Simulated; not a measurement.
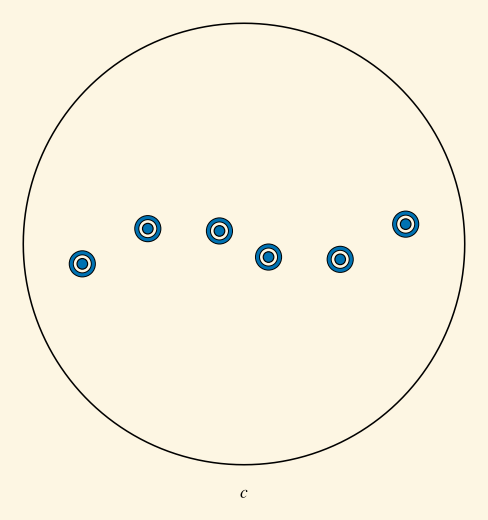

Stereographic projection: filled dots lie in the upper hemisphere, open rings in the lower. The b axis points at the viewer. The poles are all faces of one general form. Computed from the symmetry operations of a computed or model structure of composition TePt.

Q: Which point group is this?

A: -3m (D3d), order 12, trigonal system: one threefold axis, three twofold axes, three mirror planes, an inversion centre.

Q: Can such a crystal be piezoelectric, pyroelectric or chiral?

A: It is centrosymmetric, so neither piezoelectric nor pyroelectric; it is not chiral.

Timing: a run of the PBEsol cell relaxation behind this took 4.6 min on one thread of Arm Neoverse V1. Shared host; development build.
